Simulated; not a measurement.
# Te2Pt: energy over volume and cell shape, part 2 of 3

A grid of calculations on Te₂Pt (P-3m1, No. 164; 3 atoms in the cell), to see where the energy is lowest and how it rises around there.

DFT LDA, scalar-relativistic, plane waves, PAW. The steps go on from the part before.

## 3. Relaxing cell and atoms

The COD entry's cell or inner coordinates are ideal or old and differ from later refinements, so a difference from it is no clean test against experiment.

input.yaml reads:

```yaml
crystal:
  lattice:
    - [4.0179999686, 0.0, 0.0]
    - [-2.0089999843, 3.4796900453, 0.0]
    - [0.0, 0.0, 5.212]
  atoms:
    - { symbol: Te, position: [0.3333333333, 0.6666666667, 0.25] }
    - { symbol: Te, position: [0.6666666667, 0.3333333333, 0.75] }
    - { symbol: Pt, position: [0.0, 0.0, 0.0] }
basis:
  ecutwfc: 420
kpoints:
  mp_grid: { grid: [12, 12, 8] }
hamiltonian:
  xc: lda
  pseudopotentials: { kind: paw, paw: { folder: soft_1 } }
scf:
  occupations: { method: gaussian, width: 0.1 }
output:
  forces: true
  stress: true
  eigenvalues: true
relax:
  adjacent_minimum: "off"
  f_tol: 0.005
  max_steps: 80
  cell: { stress_tol: 0.05 }
```

Run with:

```bash
> dft run input.yaml --threads 1 --pin off --max-ram 2048MiB --backend cpu --events-out ev --progress --plain --runs-dir out
```

Log:

```text
Warning: <dir> the record states the generating functional pbe (its physics header spells it `PBE`), which answers neither for hamiltonian.xc's functional nor for the lda family's — results may be inconsistent (PPs are generated against a specific XC)
Warning: <dir> the record states the generating functional pbe (its physics header spells it `PBE`), which answers neither for hamiltonian.xc's functional nor for the lda family's — results may be inconsistent (PPs are generated against a specific XC)
Warning: RAYON_NUM_THREADS=1 ignored (pool sized by the plan → 1); use --threads N
Engine: dft, aarch64-unknown-linux-gnu
Pseudopotentials: kind: paw
Pseudopotential: Te, paw, valence charge 16, recommended cutoff 420 eV (normal), <dir>
Pseudopotential: Pt, paw, valence charge 18, recommended cutoff 420 eV (normal), <dir>
Functional definition: SPW92
  exchange = slater_x
  correlation = pw_c
Crystal: 3 atoms, lattice volume = 72.871 Å³
Basis set: ecut = 420 eV, 1409 PW (Γ)
Bands: 30, of which v1, the nominal top of the filled ones, is band 25 counted from 1 (24 counted from 0)
Symmetry: 12 space group operations
Space group: P-3m1 (ITA 164), of the structure as read, at distance tolerance 4.2e-5 Å
k-points: 131 of 1152
Non-local potential: Te, projectors of the file, l = 0: 2, l = 1: 2, l = 2: 2, l = 3: 1
Non-local potential: Pt, projectors of the file, l = 0: 3, l = 1: 2, l = 2: 2, l = 3: 1
PAW form: soft (Blöchl's): semilocal exchange-correlation on the pseudo side does not see the compensation charge
PAW frozen core: Te, regenerated for the run's functional, and the local potential with it (the file was generated under x = pbe(κ = 0.804, μ = 0.2195149727645171), c = pbe(β = 0.06672455060314922))
PAW frozen core: Pt, regenerated for the run's functional, and the local potential with it (the file was generated under x = pbe(κ = 0.804, μ = 0.2195149727645171), c = pbe(β = 0.06672455060314922))
PAW one-centre angular grid: Te, 590 points (default); XC on 64 Gauss nodes
PAW one-centre angular grid: Pt, 590 points (default); XC on 64 Gauss nodes
Initial density: superposition of atomic densities (chi_scale 0.1, normalization cell, long waves kept (reshape's long-wave potential 0.01 eV rms))
Initial wavefunctions: pseudopotential atomic-orbital guess
Functional: x = slater, c = lda
SCF iter   1: F=—  HF=-25903.136241 eV  |F-HF|=—  |Δ(HF+E_count)|=         —  Δρ=7.92e-2  dr2=6.02e0  ethr=3.10e-3  ⟨swp⟩=7.7  Hψ=18421  notcnv=0
preconditioner: auto → Resta (q_TF=auto, 2.562 Å⁻¹)  ε∞=6.2  [insulator: Δε(μ)=0.145 eV  Ē_g=8.943 eV  σ=0.100 eV  W_gap=0.52  n_scr=22 (ndim 8)  ℏωp=20.4 eV  f_vac=0.006  D(μ)=0.83/eV (n_scr^D=2)  ε∞_Penn≈6.2]
SCF iter   2: F=—  HF=-25902.224489 eV  |F-HF|=—  |Δ(HF+E_count)|=   9.12e-1  Δρ=3.31e-2  dr2=1.04e0  ethr=3.10e-3  ⟨swp⟩=2.2  Hψ=6464  notcnv=0  defer=88
preconditioner: auto → Kerker (q_TF=auto, 2.562 Å⁻¹)  [metal: Δε(μ)=0.058 eV  Ē_g=9.030 eV  σ=0.100 eV  W_gap=0.30  n_scr=22 (ndim 8)  ℏωp=20.4 eV  f_vac=0.009  D(μ)=1.09/eV (n_scr^D=2)]
SCF iter   3: F=—  HF=-25902.047026 eV  |F-HF|=—  |Δ(HF+E_count)|=   1.77e-1  Δρ=5.62e-3  dr2=1.86e-2  ethr=2.09e-3  ⟨swp⟩=2.0  Hψ=5316  notcnv=0  defer=88
SCF iter   4: F=—  HF=-25902.044187 eV  |F-HF|=—  |Δ(HF+E_count)|=   2.84e-3  Δρ=7.15e-4  dr2=3.74e-4  ethr=3.73e-5  ⟨swp⟩=2.9  Hψ=8349  notcnv=0  defer=86
SCF iter   5: F=—  HF=-25902.044133 eV  |F-HF|=—  |Δ(HF+E_count)|=   5.37e-5  Δρ=2.37e-4  dr2=7.09e-5  ethr=7.48e-7  ⟨swp⟩=2.2  Hψ=6897  notcnv=0  defer=86
SCF iter   6: F=—  HF=-25902.044119 eV  |F-HF|=—  |Δ(HF+E_count)|=   1.39e-5  Δρ=7.05e-5  dr2=4.10e-6  ethr=1.42e-7  ⟨swp⟩=3.0  Hψ=6723  notcnv=0  defer=86
SCF iter   7: F=—  HF=-25902.044118 eV  |F-HF|=—  |Δ(HF+E_count)|=   8.42e-7  Δρ=2.27e-5  dr2=5.10e-7  ethr=8.21e-9  ⟨swp⟩=2.0  Hψ=5148  notcnv=0  defer=86
SCF iter   8: F=-25902.044118 eV  HF=-25902.044118 eV  |F-HF|=2.86e-8  |Δ(HF+E_count)|=   5.90e-8  Δρ=6.25e-6  dr2=5.54e-8  ethr=2.00e-10  ⟨swp⟩=10.7  Hψ=19790  notcnv=0
SCF 1 converged in 8 iterations: F = -25902.044118 eV  dr2 = 5.54e-8
relax step   1: F+E_penalty+E_count = -25902.04411810 eV  Δ(F+E_penalty+E_count) = +0.000e0 eV  max|allowed force component| = 5.343e-1 eV/Å  Δτ_max = 0.0000 Å  P = +1.165 GPa  Ω = 72.871 Å³  (8 SCF iters, dr2 threshold 1.00e-7 eV, accepted)
Crystal: 3 atoms, lattice volume = 70.137 Å³
Initial density: handed on by an earlier stage of this run
Initial wavefunctions: those handed on with the density
iter 1 solved again at ethr=5.53e-5 eV; its pass at ethr=3.10e-3 eV (dr2=2.77e-2 eV) is discarded
SCF iter   1: F=—  HF=-25901.930487 eV  |F-HF|=—  |Δ(HF+E_count)|=         —  Δρ=8.47e-3  dr2=2.78e-2  ethr=5.53e-5  ⟨swp⟩=1.4  Hψ=24229  notcnv=0
preconditioner: auto → Kerker (q_TF=auto, 2.579 Å⁻¹)  [metal: Δε(μ)=0.025 eV  Ē_g=8.948 eV  σ=0.100 eV  W_gap=0.14  n_scr=22 (ndim 8)  ℏωp=20.8 eV  f_vac=0.002  D(μ)=1.10/eV (n_scr^D=2)]
SCF iter   2: F=—  HF=-25901.926303 eV  |F-HF|=—  |Δ(HF+E_count)|=   4.18e-3  Δρ=4.63e-3  dr2=8.21e-3  ethr=5.53e-5  ⟨swp⟩=1.0  Hψ=3930  notcnv=0
SCF iter   3: F=—  HF=-25901.924998 eV  |F-HF|=—  |Δ(HF+E_count)|=   1.30e-3  Δρ=1.32e-3  dr2=1.16e-3  ethr=1.64e-5  ⟨swp⟩=1.8  Hψ=5126  notcnv=0
SCF iter   4: F=—  HF=-25901.924789 eV  |F-HF|=—  |Δ(HF+E_count)|=   2.10e-4  Δρ=3.23e-4  dr2=1.15e-4  ethr=2.33e-6  ⟨swp⟩=2.1  Hψ=6707  notcnv=0
SCF iter   5: F=—  HF=-25901.924772 eV  |F-HF|=—  |Δ(HF+E_count)|=   1.69e-5  Δρ=9.60e-5  dr2=1.56e-5  ethr=2.30e-7  ⟨swp⟩=2.2  Hψ=4980  notcnv=0
SCF iter   6: F=—  HF=-25901.924769 eV  |F-HF|=—  |Δ(HF+E_count)|=   2.20e-6  Δρ=3.17e-5  dr2=1.01e-6  ethr=3.12e-8  ⟨swp⟩=2.4  Hψ=5404  notcnv=0
SCF iter   7: F=-25901.924769 eV  HF=-25901.924769 eV  |F-HF|=1.05e-7  |Δ(HF+E_count)|=   2.56e-7  Δρ=9.93e-6  dr2=1.28e-7  ethr=6.00e-10  ⟨swp⟩=7.1  Hψ=18037  notcnv=0
SCF 2 converged in 7 iterations: F = -25901.924769 eV  dr2 = 1.28e-7
relax step   2: F+E_penalty+E_count = -25901.92476911 eV  Δ(F+E_penalty+E_count) = +1.193e-1 eV  max|allowed force component| = 1.214e0 eV/Å  Δτ_max = 0.1968 Å  P = -2.186 GPa  Ω = 70.137 Å³  energy of the carried Pulay correction = +1.003e-3 eV  (7 SCF iters, dr2 threshold 3.00e-7 eV, rejected (line search))
Crystal: 3 atoms, lattice volume = 71.754 Å³
iter 1 solved again at ethr=3.40e-5 eV; its pass at ethr=3.10e-3 eV (dr2=1.70e-2 eV) is discarded
SCF iter   1: F=—  HF=-25902.078676 eV  |F-HF|=—  |Δ(HF+E_count)|=         —  Δρ=6.16e-3  dr2=1.75e-2  ethr=3.40e-5  ⟨swp⟩=1.3  Hψ=23915  notcnv=0
preconditioner: auto → LDOS  [metal: Δε(μ)=0.045 eV  Ē_g=9.078 eV  σ=0.100 eV  W_gap=0.24  n_scr=22 (ndim 8)  ℏωp=20.6 eV  f_vac=0.011  D(μ)=1.37/eV (n_scr^D=8)  β→1.0]
SCF iter   2: F=—  HF=-25902.075885 eV  |F-HF|=—  |Δ(HF+E_count)|=   2.79e-3  Δρ=2.08e-3  dr2=3.33e-3  ethr=3.40e-5  ⟨swp⟩=2.0  Hψ=7074  notcnv=0
preconditioner: auto → Kerker (q_TF=auto, 2.569 Å⁻¹)  [metal: Δε(μ)=0.016 eV  Ē_g=9.083 eV  σ=0.100 eV  W_gap=0.09  n_scr=22 (ndim 8)  ℏωp=20.6 eV  f_vac=0.009  D(μ)=1.41/eV (n_scr^D=8)  β→0.5]
SCF iter   3: F=—  HF=-25902.075063 eV  |F-HF|=—  |Δ(HF+E_count)|=   8.22e-4  Δρ=5.99e-4  dr2=1.74e-4  ethr=6.66e-6  ⟨swp⟩=2.1  Hψ=6842  notcnv=0
SCF iter   4: F=—  HF=-25902.075058 eV  |F-HF|=—  |Δ(HF+E_count)|=   5.13e-6  Δρ=1.49e-4  dr2=1.39e-5  ethr=3.47e-7  ⟨swp⟩=1.0  Hψ=3931  notcnv=0
SCF iter   5: F=—  HF=-25902.075068 eV  |F-HF|=—  |Δ(HF+E_count)|=   1.01e-5  Δρ=3.08e-5  dr2=9.77e-7  ethr=2.78e-8  ⟨swp⟩=2.5  Hψ=5813  notcnv=0
SCF iter   6: F=—  HF=-25902.075070 eV  |F-HF|=—  |Δ(HF+E_count)|=   1.85e-6  Δρ=9.55e-6  dr2=1.74e-7  ethr=1.95e-9  ⟨swp⟩=2.2  Hψ=6559  notcnv=0
SCF iter   7: F=—  HF=-25902.075070 eV  |F-HF|=—  |Δ(HF+E_count)|=   1.64e-8  Δρ=3.73e-6  dr2=2.68e-8  ethr=3.48e-10  ⟨swp⟩=2.6  Hψ=6717  notcnv=0
SCF iter   8: F=—  HF=-25902.075070 eV  |F-HF|=—  |Δ(HF+E_count)|=   7.18e-9  Δρ=1.18e-6  dr2=1.66e-9  ethr=5.35e-11  ⟨swp⟩=3.0  Hψ=6832  notcnv=0
SCF iter   9: F=—  HF=-25902.075070 eV  |F-HF|=—  |Δ(HF+E_count)|=  2.91e-10  Δρ=3.64e-7  dr2=1.21e-10  ethr=3.31e-12  ⟨swp⟩=2.0  Hψ=5094  notcnv=0
SCF iter  10: F=-25902.075070 eV  HF=-25902.075070 eV  |F-HF|=7.28e-12  |Δ(HF+E_count)|=  7.28e-12  Δρ=1.12e-7  dr2=8.68e-12  ethr=1.00e-12  ⟨swp⟩=7.0  Hψ=20673  notcnv=0
SCF 3 converged in 10 iterations: F = -25902.075070 eV  dr2 = 8.68e-12
relax step   3: F+E_penalty+E_count = -25902.07506957 eV  Δ(F+E_penalty+E_count) = -3.095e-2 eV  max|allowed force component| = 2.006e-2 eV/Å  Δτ_max = 0.0637 Å  P = -0.288 GPa  Ω = 71.754 Å³  energy of the carried Pulay correction = +4.053e-4 eV  (10 SCF iters, accepted)
Crystal: 3 atoms, lattice volume = 71.094 Å³
Basis set: ecut = 420 eV, 1397 PW (Γ)
iter 1 solved again at ethr=9.94e-7 eV; its pass at ethr=3.10e-3 eV (dr2=4.97e-4 eV) is discarded
SCF iter   1: F=—  HF=-25902.076768 eV  |F-HF|=—  |Δ(HF+E_count)|=         —  Δρ=6.34e-4  dr2=3.23e-4  ethr=9.94e-7  ⟨swp⟩=2.0  Hψ=24001  notcnv=0
preconditioner: auto → Kerker (q_TF=auto, 2.573 Å⁻¹)  [metal: Δε(μ)=0.009 eV  Ē_g=9.113 eV  σ=0.100 eV  W_gap=0.05  n_scr=22 (ndim 8)  ℏωp=20.7 eV  f_vac=0.008  D(μ)=1.39/eV (n_scr^D=8)]
SCF iter   2: F=—  HF=-25902.076729 eV  |F-HF|=—  |Δ(HF+E_count)|=   3.94e-5  Δρ=3.41e-4  dr2=6.74e-5  ethr=6.45e-7  ⟨swp⟩=1.2  Hψ=3979  notcnv=0
SCF iter   3: F=—  HF=-25902.076721 eV  |F-HF|=—  |Δ(HF+E_count)|=   7.47e-6  Δρ=1.12e-4  dr2=1.68e-5  ethr=1.35e-7  ⟨swp⟩=1.1  Hψ=3945  notcnv=0
SCF iter   4: F=—  HF=-25902.076718 eV  |F-HF|=—  |Δ(HF+E_count)|=   3.19e-6  Δρ=3.05e-5  dr2=1.52e-6  ethr=3.36e-8  ⟨swp⟩=2.0  Hψ=4730  notcnv=0
SCF iter   5: F=-25902.076718 eV  HF=-25902.076718 eV  |F-HF|=3.54e-8  |Δ(HF+E_count)|=   3.32e-7  Δρ=8.04e-6  dr2=8.91e-8  ethr=6.00e-10  ⟨swp⟩=7.2  Hψ=17916  notcnv=0
SCF 4 converged in 5 iterations: F = -25902.076718 eV  dr2 = 8.91e-8
relax step   4: F+E_penalty+E_count = -25902.07671766 eV  Δ(F+E_penalty+E_count) = -1.648e-3 eV  max|allowed force component| = 6.344e-3 eV/Å  Δτ_max = 0.0078 Å  P = +0.214 GPa  Ω = 71.094 Å³  energy of the carried Pulay correction = +6.478e-4 eV  (5 SCF iters, dr2 threshold 3.00e-7 eV, accepted)
Crystal: 3 atoms, lattice volume = 71.198 Å³
iter 1 solved again at ethr=3.74e-8 eV; its pass at ethr=3.10e-3 eV (dr2=1.87e-5 eV) is discarded
SCF iter   1: F=—  HF=-25902.076897 eV  |F-HF|=—  |Δ(HF+E_count)|=         —  Δρ=1.59e-4  dr2=1.63e-5  ethr=3.74e-8  ⟨swp⟩=3.0  Hψ=21690  notcnv=0
preconditioner: auto → Kerker (q_TF=auto, 2.572 Å⁻¹)  [metal: Δε(μ)=0.021 eV  Ē_g=9.111 eV  σ=0.100 eV  W_gap=0.12  n_scr=22 (ndim 8)  ℏωp=20.6 eV  f_vac=0.008  D(μ)=1.39/eV (n_scr^D=8)]
SCF iter   2: F=—  HF=-25902.076895 eV  |F-HF|=—  |Δ(HF+E_count)|=   2.43e-6  Δρ=7.98e-5  dr2=3.20e-6  ethr=3.26e-8  ⟨swp⟩=1.5  Hψ=4061  notcnv=0
SCF iter   3: F=—  HF=-25902.076894 eV  |F-HF|=—  |Δ(HF+E_count)|=   4.06e-7  Δρ=3.07e-5  dr2=1.01e-6  ethr=6.40e-9  ⟨swp⟩=1.0  Hψ=3931  notcnv=0
SCF iter   4: F=-25902.076894 eV  HF=-25902.076894 eV  |F-HF|=1.05e-7  |Δ(HF+E_count)|=   1.67e-7  Δρ=9.56e-6  dr2=1.91e-7  ethr=4.80e-10  ⟨swp⟩=5.5  Hψ=17607  notcnv=0
SCF 5 converged in 4 iterations: F = -25902.076894 eV  dr2 = 1.91e-7
relax step   5: F+E_penalty+E_count = -25902.07689410 eV  Δ(F+E_penalty+E_count) = -1.764e-4 eV  max|allowed force component| = 8.202e-5 eV/Å  Δτ_max = 0.0017 Å  P = +0.077 GPa  Ω = 71.198 Å³  energy of the carried Pulay correction = +6.096e-4 eV  (4 SCF iters, dr2 threshold 2.40e-7 eV, accepted)
Crystal: 3 atoms, lattice volume = 71.238 Å³
iter 1 solved again at ethr=1.25e-8 eV; its pass at ethr=3.10e-3 eV (dr2=6.23e-6 eV) is discarded
SCF iter   1: F=—  HF=-25902.076909 eV  |F-HF|=—  |Δ(HF+E_count)|=         —  Δρ=7.75e-5  dr2=4.45e-6  ethr=1.25e-8  ⟨swp⟩=3.0  Hψ=21703  notcnv=0
preconditioner: auto → Kerker (q_TF=auto, 2.572 Å⁻¹)  [metal: Δε(μ)=0.020 eV  Ē_g=9.107 eV  σ=0.100 eV  W_gap=0.11  n_scr=22 (ndim 8)  ℏωp=20.6 eV  f_vac=0.008  D(μ)=1.39/eV (n_scr^D=8)]
SCF iter   2: F=—  HF=-25902.076909 eV  |F-HF|=—  |Δ(HF+E_count)|=   6.12e-7  Δρ=3.97e-5  dr2=1.27e-6  ethr=8.91e-9  ⟨swp⟩=1.3  Hψ=3995  notcnv=0
SCF iter   3: F=—  HF=-25902.076908 eV  |F-HF|=—  |Δ(HF+E_count)|=   1.73e-7  Δρ=1.78e-5  dr2=4.79e-7  ethr=2.54e-9  ⟨swp⟩=1.0  Hψ=3931  notcnv=0
SCF iter   4: F=—  HF=-25902.076908 eV  |F-HF|=—  |Δ(HF+E_count)|=   1.07e-7  Δρ=5.50e-6  dr2=5.96e-8  ethr=9.58e-10  ⟨swp⟩=2.0  Hψ=5063  notcnv=0
SCF iter   5: F=-25902.076908 eV  HF=-25902.076908 eV  |F-HF|=4.66e-10  |Δ(HF+E_count)|=   9.72e-9  Δρ=1.46e-6  dr2=1.76e-9  ethr=6.20e-11  ⟨swp⟩=6.0  Hψ=15477  notcnv=0
SCF 6 converged in 5 iterations: F = -25902.076908 eV  dr2 = 1.76e-9
relax step   6: F+E_penalty+E_count = -25902.07690828 eV  Δ(F+E_penalty+E_count) = -1.418e-5 eV  max|allowed force component| = 2.140e-4 eV/Å  Δτ_max = 0.0004 Å  P = +0.002 GPa  Ω = 71.238 Å³  energy of the carried Pulay correction = +5.948e-4 eV  (5 SCF iters, dr2 threshold 3.10e-8 eV, accepted)
Initial wavefunctions: pseudopotential atomic-orbital guess (no wavefunctions were taken with the density)
iter 1 solved again at ethr=1.41e-7 eV; its pass at ethr=3.10e-3 eV (dr2=7.06e-5 eV) is discarded
SCF iter   1: F=—  HF=-25902.076322 eV  |F-HF|=—  |Δ(HF+E_count)|=         —  Δρ=4.68e-5  dr2=3.26e-7  ethr=1.41e-7  ⟨swp⟩=3.5  Hψ=28366  notcnv=0
SCF iter   2: F=—  HF=-25902.076326 eV  |F-HF|=—  |Δ(HF+E_count)|=   3.95e-6  Δρ=2.42e-5  dr2=8.18e-8  ethr=6.51e-10  ⟨swp⟩=2.0  Hψ=7140  notcnv=0
SCF iter   3: F=—  HF=-25902.076326 eV  |F-HF|=—  |Δ(HF+E_count)|=   2.31e-8  Δρ=2.60e-6  dr2=1.43e-9  ethr=1.64e-10  ⟨swp⟩=2.8  Hψ=8174  notcnv=0
SCF iter   4: F=—  HF=-25902.076326 eV  |F-HF|=—  |Δ(HF+E_count)|=  5.42e-10  Δρ=6.53e-7  dr2=3.02e-10  ethr=2.86e-12  ⟨swp⟩=2.9  Hψ=7349  notcnv=0
SCF iter   5: F=—  HF=-25902.076326 eV  |F-HF|=—  |Δ(HF+E_count)|=  1.46e-11  Δρ=2.28e-7  dr2=5.93e-11  ethr=1.00e-12  ⟨swp⟩=1.7  Hψ=4358  notcnv=0
SCF iter   6: F=-25902.076326 eV  HF=-25902.076326 eV  |F-HF|=0.00e0  |Δ(HF+E_count)|=  1.82e-11  Δρ=9.01e-8  dr2=1.73e-11  ethr=1.00e-12  ⟨swp⟩=7.3  Hψ=19746  notcnv=0
SCF 7 converged in 6 iterations: F = -25902.076326 eV  dr2 = 1.73e-11
relax step   7: F+E_penalty+E_count = -25902.07632620 eV  Δ(F+E_penalty+E_count) = +5.821e-4 eV  max|allowed force component| = 3.335e-4 eV/Å  Δτ_max = 0.0000 Å  P = +0.001 GPa  Ω = 71.238 Å³  stress off target by 1.52e-3 GPa  SCF on the basis re-selected at this cell (its energy is not comparable with the rows above)  (6 SCF iters)
basis re-selected at this cell: Δ(F+E_penalty+E_count) = +5.821e-4 eV, ΔP = -0.001 GPa vs the last step (what re-selecting the basis moved, of the pressure what is left beyond the Pulay correction that the steps carried, after the strain that the cell walked since its last selection, with what the two solves' SCF thresholds leave and, on support functions, any second-order correction that the steps lacked; it is no measure of the basis error at this ecutwfc). This SCF's stress stands 1.52e-3 GPa from its target on what of the cell is left free (relax.cell.stress_tol is 5.00e-2 GPa) and its largest allowed force component is 3.33e-4 eV/Å (relax.f_tol is 5.00e-3 eV/Å): within both
SCF converged after 6 iterations
Free energy (F): -25902.076326 eV
Harris-Foulkes:  -25902.076326 eV  (|F-HF|=0.00e0)
Internal energy: -25902.069400 eV  (E = F + TS)
E sigma→0 (E₀):  -25902.072863 eV
Entropy (-TS):   -0.006927 eV (-2.309 meV/atom)
Fermi energy:    14.011636 eV
--- Per-component energies (eV) ---
  E_band       = -687.536157
  E_kinetic    = 947.676702
  E_local      = -5052.447865  (includes V_loc(G=0)·N_el)
  E_nonlocal   = 352.754209
  E_hartree    = 2331.722380
  E_xc         = -477.648591
  E_vxc        = -479.648623  (∫ρ·V_xc dr)
  E_paw        = -18243.688731  (= ΣΔE_a)
  E_vpaw       = -1119.316672  (= ΣTr[D̂ρ^β])
  E_aug_tail   = 0.001185  (compensation charges beyond the density's cutoff)
  E_ewald      = -5762.259882
  E_core_change = 1.821192  (= ΣΔE_core)
  E_smearing   = -0.006927  (= −TS)
  E_closure    = 0.000000  (closes the sum)
  Σ components = -25902.076326   (vs F -25902.076326, Δ=0.00e0)
--- Forces (eV/Å), atoms counted from 1 ---
  atom   1  Te     0.00000000     0.00000000     0.00033349
  atom   2  Te     0.00000000    -0.00000000    -0.00033349
  atom   3  Pt     0.00000000     0.00000000     0.00000000
  max |Σ_I F_I| component: 6.94e-18 eV/Å
--- Stress (GPa, compression-positive) ---
        0.001521      -0.000000      -0.000000
       -0.000000       0.001521       0.000000
       -0.000000       0.000000      -0.000926
  P = ⅓ Tr σ = 0.0007 GPa (0.007 kbar)
--- Band table (eV; the first three rows and the last of 131) ---
  k-point 0: bands = ["-85.3459", "-39.4335", "-39.4335", "-39.3410", "-23.4623", "-23.4623", "-23.4456", "-23.4388", "-23.4380", "-23.4380", "-23.4374", "-23.4374", "-23.4300", "-23.4300", "-0.2975", "3.3577", "7.1099", "8.1677", "8.1677", "10.1940", "10.1940", "11.3083", "13.5142", "13.5142", "14.9036", "14.9036", "15.6445", "16.5445", "18.2494", "20.0023"]
  k-point 1: bands = ["-85.3459", "-39.4335", "-39.4335", "-39.3410", "-23.4616", "-23.4616", "-23.4455", "-23.4397", "-23.4397", "-23.4389", "-23.4364", "-23.4364", "-23.4300", "-23.4300", "-0.2176", "3.0630", "7.4664", "8.1836", "8.1836", "10.1868", "10.1868", "11.3288", "13.3481", "13.3481", "15.1288", "15.1288", "15.1669", "16.6903", "18.5958", "19.9039"]
  k-point 2: bands = ["-85.3459", "-39.4335", "-39.4335", "-39.3410", "-23.4597", "-23.4597", "-23.4452", "-23.4421", "-23.4421", "-23.4391", "-23.4362", "-23.4362", "-23.4298", "-23.4298", "0.0179", "2.4182", "8.2227", "8.2227", "8.2685", "10.1709", "10.1709", "11.3936", "13.0426", "13.0426", "14.1922", "15.6070", "15.6070", "17.1288", "19.1964", "19.6243"]
  k-point 130: bands = ["-85.3459", "-39.4359", "-39.4359", "-39.3407", "-23.4535", "-23.4525", "-23.4525", "-23.4415", "-23.4366", "-23.4366", "-23.4360", "-23.4343", "-23.4333", "-23.4333", "2.1300", "2.1300", "7.7608", "7.7608", "8.0175", "9.6560", "9.9288", "9.9288", "10.4811", "11.2752", "11.2752", "16.6902", "16.6902", "19.9411", "20.9289", "20.9427"]
--- Relaxed structure (6 steps of the walk, 5 accepted, 1 SCFs on fresh bases) ---
  F+E_penalty+E_count = -25902.07632620 eV   max|allowed force component| = 3.335e-4 eV/Å   (the final SCF, on the basis selected at the relaxed cell)
  cell:  # Å, volume = 71.2380 Å³
    - [4.019715657821517, -8.028249852328295e-34, -6.785455540297223e-18]
    - [-2.0098578289107585, 3.4811758756635096, 3.3927277701486145e-18]
    - [-8.801840356387059e-18, 1.4419311062192124e-33, 5.090854577021602]
  atoms:
    - { symbol: Te, position: [0.3333333333333333, 0.6666666666666666, 0.2633098780894335] }
    - { symbol: Te, position: [0.6666666666666666, 0.3333333333333333, 0.7366901219105666] }
    - { symbol: Pt, position: [-1.2565890929075154e-34, -6.175123074651551e-35, -1.8546030753437107e-68] }
```

Run time: 3.2 min. Hardware: 1 thread of Arm Neoverse N1, shared host; peak memory 0.48 GiB.

Relaxation path:

| step | energy from step 1 (eV/cell) | largest force component (eV/Å) | pressure (GPa) | volume (Å³) |
| --- | --- | --- | --- | --- |
| 1 | 0.0000 | 0.5343 | 1.17 | 72.87 |
| 2 | 0.1193 | 1.2139 | -2.19 | 70.14 |
| 3 | -0.0310 | 0.0201 | -0.29 | 71.75 |
| 4 | -0.0326 | 0.0063 | 0.21 | 71.09 |
| 5 | -0.0328 | 0.0001 | 0.08 | 71.20 |
| 6 | -0.0328 | 0.0002 | 0.00 | 71.24 |
| 7 | -0.0322 | 0.0003 | 0.00 | 71.24 |

Step 1 is the start. Step 7 repeats the geometry before it on a plane-wave basis chosen anew for that cell, so its energy need not be comparable with the rows above. Step 2 was tried and not accepted.

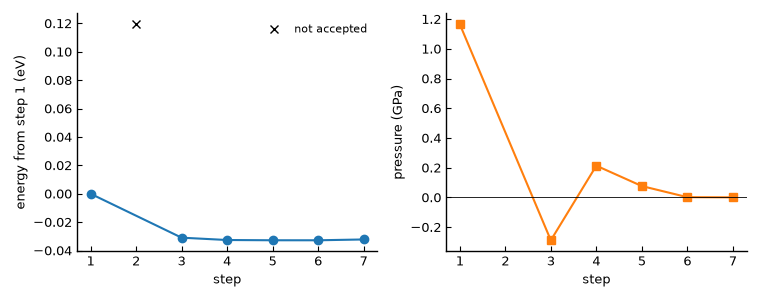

Energy and pressure along the relaxation.

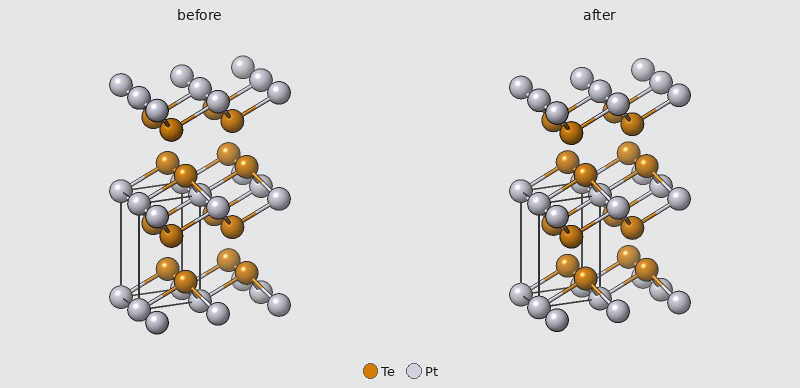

Before and after, at one scale.

|  | before | after | change |
| --- | --- | --- | --- |
| a (Å) | 4.018 | 4.020 | 0.0 % |
| b (Å) | 4.018 | 4.020 | 0.0 % |
| c (Å) | 5.212 | 5.091 | -2.3 % |
| volume (Å³/atom) | 24.29 | 23.75 | -2.2 % |
| shortest distance (Å) | 2.661 | 2.680 | +0.7 % |
| space group (0.01 Å) | P-3m1 | P-3m1 | same |

Forces and stress were held to the start's 12 operations: a distortion of lower symmetry was not tested.

(Continued in part 3 of 3.)
